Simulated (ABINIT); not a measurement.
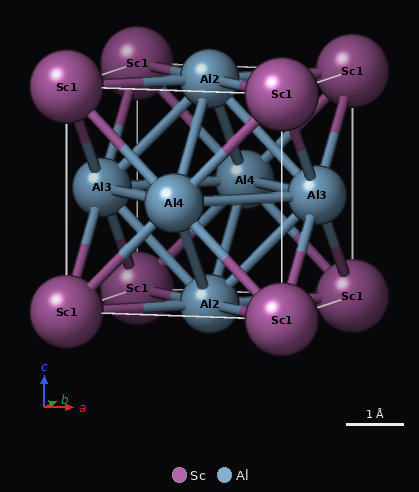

**Figure 1.** The input geometry (ball-and-stick view of the cell of the calculation, seen slightly off an axis; atoms are numbered from 1 in the order of the input). An atom can appear more than once, as a periodic image.

Positron calculation, with input and output: ScAl3 (part 1 of 2)

System: ScAl3 (Pm-3m, 4 atoms in the cell).
Method: Kohn-Sham DFT of a periodic cell, LDA, JTH PAW LDA v2.0, no spin polarisation (ABINIT 10.8.3).

The structure derives from a Materials Project entry.

Log
```
.Version 10.8.3 of ABINIT
 DATASET    1 : space group Pm -3 m (#221); Bravais cP (primitive cubic)
================================================================================
 Values of the parameters that define the memory need for DATASET  1.
     intxc =       0    ionmov =       0      iscf =      17    lmnmax =      18
     lnmax =       6     mgfft =      30  mpssoang =       3    mqgrid =    3001
     natom =       4  nloc_mem =       2    nspden =       1   nspinor =       1
    nsppol =       1      nsym =      48    n1xccc =       1    ntypat =       2
    occopt =       4   xclevel =       1
       mpw =        1245          nfft =       27000          nkpt =          10
 PAW method is used; the additional fine FFT grid is defined by:
   mgfftf=        40    nfftf =     64000
================================================================================
================================================================================

 DATASET    2 : space group Pm -3 m (#221); Bravais cP (primitive cubic)
================================================================================
 Values of the parameters that define the memory need for DATASET  2.
     intxc =       0    ionmov =       0      iscf =      17    lmnmax =      18
     lnmax =       6     mgfft =      30  mpssoang =       3    mqgrid =    3001
     natom =       4  nloc_mem =       2    nspden =       1   nspinor =       1
    nsppol =       1      nsym =      48    n1xccc =       1    ntypat =       2
    occopt =       2   xclevel =       1
       mpw =         619          nfft =       27000          nkpt =           1
 PAW method is used; the additional fine FFT grid is defined by:
   mgfftf=        40    nfftf =     64000
================================================================================
================================================================================

--------------------------------------------------------------------------------
------------- Echo of variables that govern the present computation ------------
--------------------------------------------------------------------------------
 -outvars: echo values of preprocessed input variables --------
            acell      7.6161215694E+00  7.6161215694E+00  7.6161215694E+00 Bohr
              amu      4.49559100E+01  2.69815390E+01
          chkprim           0
      chksymtnons           0
             ecut      1.50000000E+01 Hartree
           ecutsm      5.00000000E-01 Hartree
           getden1          0
           getden2          1
              ixc           7
      ixcpositron1          1
      ixcpositron2         11
           jdtset        1    2
           kptopt1          1
           kptopt2          0
         kptrlatt        5    0    0      0    5    0      0    0    5
          kptrlen1     3.80806078E+01
          kptrlen2     3.00000000E+01
            natom           4
            nband1         14
            nband2          1
           ndtset           2
            ngfft          30      30      30
          ngfftdg          40      40      40
             nkpt1         10
             nkpt2          1
            nline1          4
            nline2         10
           nnsclo1          0
           nnsclo2          2
            nstep          80
             nsym          48
           ntypat           2
           occopt1          4
           occopt2          2
        optforces1          2
        optforces2          0
        optstress1          1
        optstress2          0
        pawecutdg      3.00000000E+01 Hartree
         positron1          0
         positron2          1
           prtden1          1
           prtden2          0
        prtebands           0
           prteig           0
            prtwf           0
           shiftk1     0.00000000E+00  0.00000000E+00  0.00000000E+00
           shiftk2     5.00000000E-01  5.00000000E-01  5.00000000E-01
          spgroup         221
           toldfe1     0.00000000E+00 Hartree
           toldfe2     1.00000000E-07 Hartree
           tolsym      1.00000000E-06
           tolvrs1     1.00000000E-10
           tolvrs2     0.00000000E+00
           tsmear1     4.99790782E-03 Hartree
           tsmear2     1.00000000E-02 Hartree
            typat      1  2  2  2
           useylm           1
           xangst      0.0000000000E+00  0.0000000000E+00  0.0000000000E+00
                       2.0151389836E+00  2.0151389836E+00  0.0000000000E+00
                       0.0000000000E+00  2.0151389836E+00  2.0151389836E+00
                       2.0151389836E+00  0.0000000000E+00  2.0151389836E+00
            xcart      0.0000000000E+00  0.0000000000E+00  0.0000000000E+00
                       3.8080607847E+00  3.8080607847E+00  0.0000000000E+00
                       0.0000000000E+00  3.8080607847E+00  3.8080607847E+00
                       3.8080607847E+00  0.0000000000E+00  3.8080607847E+00
             xred      0.0000000000E+00  0.0000000000E+00  0.0000000000E+00
                       5.0000000000E-01  5.0000000000E-01  0.0000000000E+00
                       0.0000000000E+00  5.0000000000E-01  5.0000000000E-01
                       5.0000000000E-01  0.0000000000E+00  5.0000000000E-01
            znucl       21.00000   13.00000

================================================================================

 chkinp: Checking input parameters for consistency, jdtset=   1.

 chkinp: Checking input parameters for consistency, jdtset=   2.

================================================================================
== DATASET  1 ==================================================================

--- !DatasetInfo
iteration_state: {dtset: 1, }
dimensions: {natom: 4, nkpt: 10, mband: 14, nsppol: 1, nspinor: 1, nspden: 1, mpw: 1245, }
cutoff_energies: {ecut:  15.0, pawecutdg:  30.0, }
electrons: {nelect:   2.00000000E+01, charge:   0.00000000E+00, occopt:   4.00000000E+00, tsmear:   4.99790782E-03, }
meta: {optdriver: 0, ionmov: 0, optcell: 0, iscf: 17, paral_kgb: 0, }
...

 Exchange-correlation functional for the present dataset will be:
  LDA: Perdew-Wang 92 LSD fit to Ceperley-Alder data - ixc=7
  J.P.Perdew and Y.Wang, PRB 45, 13244 (1992)

 Real(R)+Recip(G) space primitive vectors, cartesian coordinates (Bohr,Bohr^-1):
 R(1)=  7.6161216  0.0000000  0.0000000  G(1)=  0.1313004  0.0000000  0.0000000
 R(2)=  0.0000000  7.6161216  0.0000000  G(2)=  0.0000000  0.1313004  0.0000000
 R(3)=  0.0000000  0.0000000  7.6161216  G(3)=  0.0000000  0.0000000  0.1313004
 Unit cell volume ucvol=  4.4177548E+02 bohr^3
 Angles (23,13,12)=  9.00000000E+01  9.00000000E+01  9.00000000E+01 degrees

 Coarse grid specifications (used for wave-functions):

 getcut: wavevector=  0.0000  0.0000  0.0000  ngfft=  30  30  30
         ecut(hartree)=     15.000   => boxcut(ratio)=   2.25931

 getcut : COMMENT -
  Note that boxcut > 2.2 ; recall that boxcut=Gcut(box)/Gcut(sphere) = 2
  is sufficient for exact treatment of convolution.
  Such a large boxcut is a waste : you could raise ecut
  e.g. ecut=   19.141878 Hartrees makes boxcut=2

 Fine grid specifications (used for densities):

 getcut: wavevector=  0.0000  0.0000  0.0000  ngfft=  40  40  40
         ecut(hartree)=     30.000   => boxcut(ratio)=   2.13010

--- Pseudopotential description ------------------------------------------------
- pspini: atom type   1  psp file is ./Sc.LDA_PW-JTH.xml
 Pseudopotential format is: paw10
 basis_size (lnmax)=  6 (lmn_size= 18), orbitals=   0   0   1   1   2   2
 Spheres core radius: rc_sph= 2.41050872
 Shapefunction is BESSEL type: shapef(r,l)=aa(1,l)*jl(q(1,l)*r)+aa(2,l)*jl(q(2,l)*r)
 Radius for shape functions =  2.10063212
 Compensation charge density is not taken into account in XC energy/potential

- pspini: atom type   2  psp file is ./Al.LDA_PW-JTH.xml
 Pseudopotential format is: paw10
 basis_size (lnmax)=  4 (lmn_size=  8), orbitals=   0   0   1   1
 Spheres core radius: rc_sph= 1.90363307
 Shapefunction is SIN type: shapef(r)=[sin(pi*r/rshp)/(pi*r/rshp)]**2
 Radius for shape functions =  1.60786206
 Compensation charge density is not taken into account in XC energy/potential

   3.22062239E+01                                ecore*ucvol(ha*bohr**3)
--------------------------------------------------------------------------------

================================================================================

--- !BeginCycle
iteration_state: {dtset: 1, }
solver: {iscf: 17, nstep: 80, nline: 4, wfoptalg: 10, }
tolerances: {tolvrs: 1.00E-10, }
...

     iter   Etot(hartree)      deltaE(h)  residm     nres2
 ETOT  1  -53.392491656303    -5.339E+01 2.358E-01 1.244E+00
 ETOT  2  -53.551776114518    -1.593E-01 1.938E-01 2.727E-01
 ETOT  3  -53.550547215353     1.229E-03 7.831E-03 8.994E-02
 ETOT  4  -53.550451230677     9.598E-05 9.621E-04 2.052E-02
 ETOT  5  -53.550346852604     1.044E-04 2.947E-03 4.482E-04
 ETOT  6  -53.550348156205    -1.304E-06 1.726E-04 5.594E-05
 ETOT  7  -53.550348062093     9.411E-08 6.403E-04 1.931E-06
 ETOT  8  -53.550348065473    -3.380E-09 2.085E-04 2.798E-07
 ETOT  9  -53.550348065746    -2.731E-10 5.901E-04 5.460E-09
 ETOT 10  -53.550348065751    -4.391E-12 2.351E-04 2.244E-10
 ETOT 11  -53.550348065752    -1.037E-12 2.177E-04 3.430E-11

 At SCF step   11       nres2   =  3.43E-11 < tolvrs=  1.00E-10 =>converged.

 Cartesian components of stress tensor (hartree/bohr^3)
  sigma(1 1)=  3.43874882E-07  sigma(3 2)=  0.00000000E+00
  sigma(2 2)=  3.43874882E-07  sigma(3 1)=  0.00000000E+00
  sigma(3 3)=  3.43874882E-07  sigma(2 1)=  0.00000000E+00

--- !ResultsGS
iteration_state: {dtset: 1, }
comment   : Summary of ground state results
lattice_vectors:
- [  7.6161216,   0.0000000,   0.0000000, ]
- [  0.0000000,   7.6161216,   0.0000000, ]
- [  0.0000000,   0.0000000,   7.6161216, ]
lattice_lengths: [   7.61612,    7.61612,    7.61612, ]
lattice_angles: [ 90.000,  90.000,  90.000, ] # degrees, (23, 13, 12)
lattice_volume:   4.4177548E+02
convergence: {deltae: -1.037E-12, res2:  3.430E-11, residm:  2.177E-04, diffor: null, }
etotal    :  -5.35503481E+01
entropy   :   0.00000000E+00
fermie    :   3.47737752E-01
cartesian_stress_tensor: # hartree/bohr^3
- [  3.43874882E-07,   0.00000000E+00,   0.00000000E+00, ]
- [  0.00000000E+00,   3.43874882E-07,   0.00000000E+00, ]
- [  0.00000000E+00,   0.00000000E+00,   3.43874882E-07, ]
pressure_GPa:  -1.0117E-02
xred      :
- [  0.0000E+00,   0.0000E+00,   0.0000E+00, Sc]
- [  5.0000E-01,   5.0000E-01,   0.0000E+00, Al]
- [  0.0000E+00,   5.0000E-01,   5.0000E-01, Al]
- [  5.0000E-01,   0.0000E+00,   5.0000E-01, Al]
cartesian_forces: # hartree/bohr
- [ -0.00000000E+00,  -0.00000000E+00,  -0.00000000E+00, ]
- [ -0.00000000E+00,  -0.00000000E+00,  -0.00000000E+00, ]
- [ -0.00000000E+00,  -0.00000000E+00,  -0.00000000E+00, ]
- [ -0.00000000E+00,  -0.00000000E+00,  -0.00000000E+00, ]
force_length_stats: {min:   0.00000000E+00, max:   0.00000000E+00, mean:   0.00000000E+00, }
...

 Integrated electronic density in atomic spheres:
 ------------------------------------------------
 Atom  Sphere_radius  Integrated_density
    1        2.41051          9.37764275
    2        1.90363          0.77925329
    3        1.90363          0.77925329
    4        1.90363          0.77925329

================================================================================

 ----iterations are completed or convergence reached----

 Mean square residual over all n,k,spin=   24.058E-07; max=  21.766E-05
 reduced coordinates (array xred) for    4 atoms
       0.000000000000      0.000000000000      0.000000000000
       0.500000000000      0.500000000000      0.000000000000
       0.000000000000      0.500000000000      0.500000000000
       0.500000000000      0.000000000000      0.500000000000
 rms dE/dt=  0.0000E+00; max dE/dt=  0.0000E+00; dE/dt below (all hartree)
    1       0.000000000000      0.000000000000      0.000000000000
    2       0.000000000000      0.000000000000      0.000000000000
    3       0.000000000000      0.000000000000      0.000000000000
    4       0.000000000000      0.000000000000      0.000000000000

 cartesian coordinates (angstrom) at end:
    1      0.00000000000000     0.00000000000000     0.00000000000000
    2      2.01513898362954     2.01513898362954     0.00000000000000
    3      0.00000000000000     2.01513898362954     2.01513898362954
    4      2.01513898362954     0.00000000000000     2.01513898362954

 cartesian forces (hartree/bohr) at end:
    1     -0.00000000000000    -0.00000000000000    -0.00000000000000
    2     -0.00000000000000    -0.00000000000000    -0.00000000000000
    3     -0.00000000000000    -0.00000000000000    -0.00000000000000
    4     -0.00000000000000    -0.00000000000000    -0.00000000000000
 frms,max,avg= 0.0000000E+00 0.0000000E+00   0.000E+00  0.000E+00  0.000E+00 h/b
```

Time and hardware: a run of the ABINIT calculation behind this (4 atoms in its input) needed 8.2 s of wall time on one thread of Arm Neoverse V1. Launch command: `abinit run.abi > log 2>&1`. The host was shared, so the time is rough.
